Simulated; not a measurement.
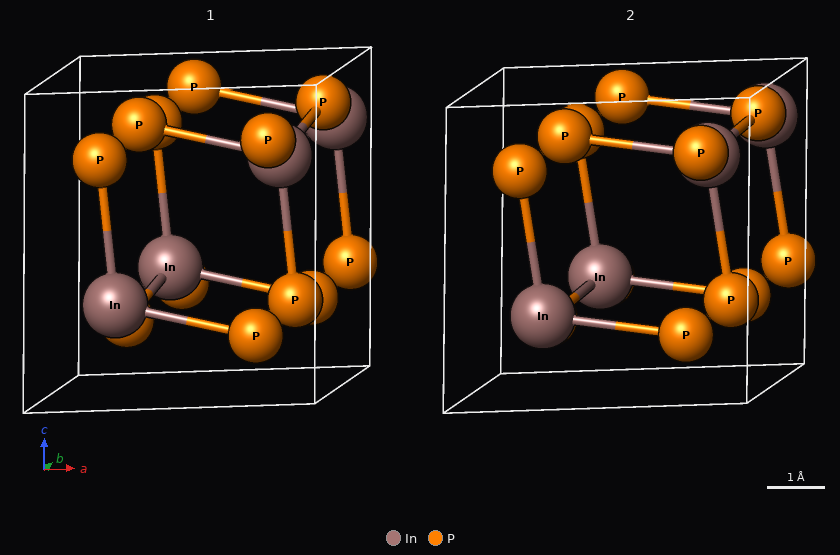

Two geometries of crystalline InP₃ (set up in R-3m): one is the relaxed structure, the other was perturbed away from it. A ball-and-stick model of the cell of the calculation, repeated 1 × 2 × 1 with one cell outlined, seen slightly off an axis.

The calculation used DFT PBEsol, scalar-relativistic, plane waves, PAW. Set-up: plane-wave cutoff 420 eV; k-point mesh 6 × 6 × 6; occupations gaussian; smearing width 0.1 eV; no spin polarisation.

Which is the distorted one, and what does the distortion cost?

Answer. Structure 1 is the perturbed one. Biaxial strain in the a–b plane, −4.0 %, is applied. The c axis and the atoms are relaxed. The volume changes by −3.8 %, with a = b 5.400 → 5.184 Å (−4.0 %), c 5.400 → 5.632 Å (+4.3 %), α 86.9° → 87.2°, β 86.9° → 87.2°. The largest moves relative to the cell, 0.16 Å, are those of In atoms. By element the largest moves are In 0.16 Å, P 0.09 Å. Among the bonded contacts that change: In–P 2.867 → 2.750 to 3.075 Å, In–P 2.637 → 2.598 to 2.601 Å, P–P 2.214 → 2.206 to 2.213 Å. The space group (tolerance 0.01 Å) goes from R-3m (No. 166) to C2/m (No. 12). The energy rises by 19.3 meV per atom. The pressure goes from 0.0 to 2.7 GPa. The principal stresses (compression positive) are 5.2 GPa along [1 −1 0], 2.9 GPa along [1 1 0], none along the third axis.

Wall times with 8 atoms in the input, where recorded: PBEsol single point, 10 s; PBEsol cell relaxation, 2.9 min. They ran on 2 threads of Arm Neoverse N1. Launch command: `dft run input.yaml --threads 2 --pin off --max-ram 5120MiB --backend cpu --events-out ev --progress --plain --runs-dir out`. Each time covers all that its run computed. The hosts were shared, so the times are rough. The program was a development build.
